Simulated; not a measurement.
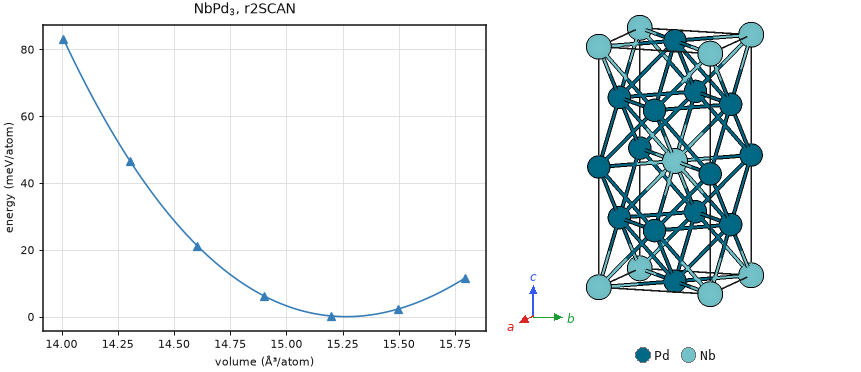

The plot gives the computed energy against volume for NbPd₃, space group I4/mmm (No. 139). The conventional cell is drawn beside the plot.

Cell as given: a = 4.830 Å, b = 4.830 Å, c = 4.830 Å, α = 132.77°, β = 132.77°, γ = 69.02°; 4 atoms.

Calculation: plane-wave DFT, no spin polarisation; energies at scaled volumes of the given cell, shape and fractions fixed, counted from the fit's minimum, third-order Birch-Murnaghan fit. Level: r2SCAN.

- k mesh: 10×10×10
- occupations: Fermi–Dirac
- smearing width: 0.05 eV
- potentials: built-in PAW
- wave cutoff: 500 eV
- density cutoff: 2000 eV

This calculation gives: equilibrium volume 15.27 Å³/atom and bulk modulus 217 GPa.

Now the level changes from r2SCAN to LDA. The second calculation uses wave cutoff 420.0 eV. How do these quantities change?

The equilibrium volume falls from 15.27 to 14.62 Å³/atom (−4.3 %) and the bulk modulus rises from 217 to 246 GPa (+13 %).

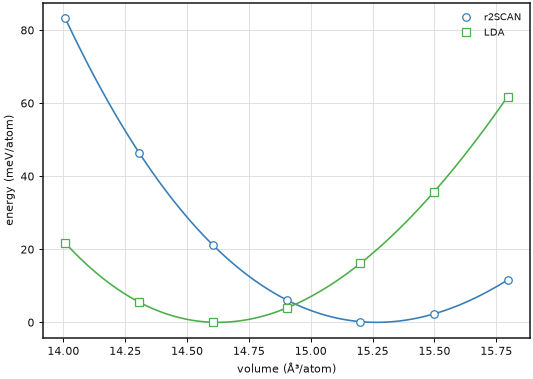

The two results together.

For both, limits of the calculation: the atomic fractions, and in a volume scan the shape, are frozen while scaling, which makes layered, chain and framework solids too stiff.

V0 and the bulk modulus come from third-order Birch–Murnaghan fits.

Wall time of the runs with 4 atoms in the input: LDA single point (7 runs), 5.2 to 6.1 s each; r2SCAN single point (7 runs), 16 to 25 s each; LDA equation of state, 40 s; r2SCAN equation of state, 2.3 min. They ran on 2 threads of Arm Neoverse V1. Each time covers all that its run computed. The hosts were shared, and the program was a development build.
